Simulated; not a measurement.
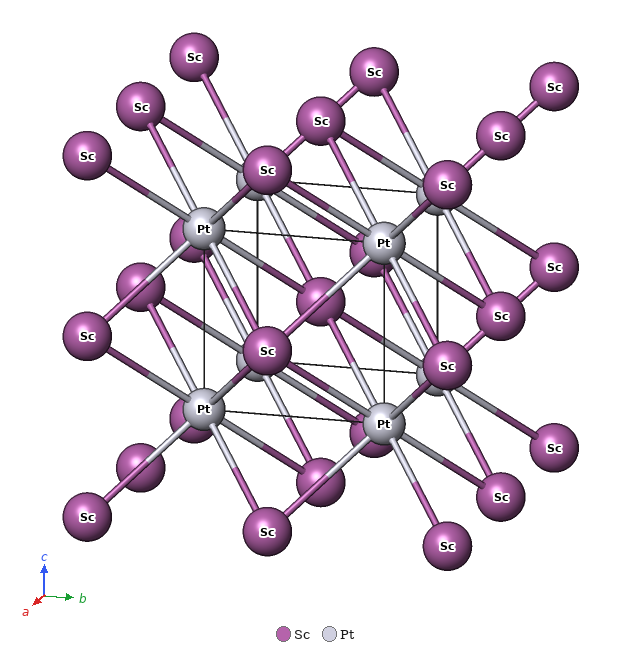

The image is a ball-and-stick drawing of a crystal, viewed slightly off an axis. The wireframe shows the conventional unit cell. Bonds that leave the box are completed with the atoms at their other ends.

The composition is ScPt.

Give the prototype.

Caesium chloride (CsCl, B2) type.

What lies around Pt?

Each Pt has eight Sc in a cubic arrangement.

Describe the environment of the Sc atoms.

Each Sc has eight Pt in a cubic arrangement.

Describe the connectivity.

The bonds build a three-dimensional framework.

Its origin is a structure as deposited in the Crystallography Open Database. Earlier steps of the study may have refined or changed the cell and positions. The program was used for an electronic-structure calculation on it.

At this level of theory the cell isn't at rest (stretched, at -6 GPa), so its distances can differ from those at equilibrium, the more so the softer the solid.

Timing: a run of the LDA single point behind this (2 atoms in its input) took 0.8 s (wall time) on one thread of Arm Neoverse V2, with a peak memory of 0.28 GiB. The host was shared with other jobs. The program was a development build.
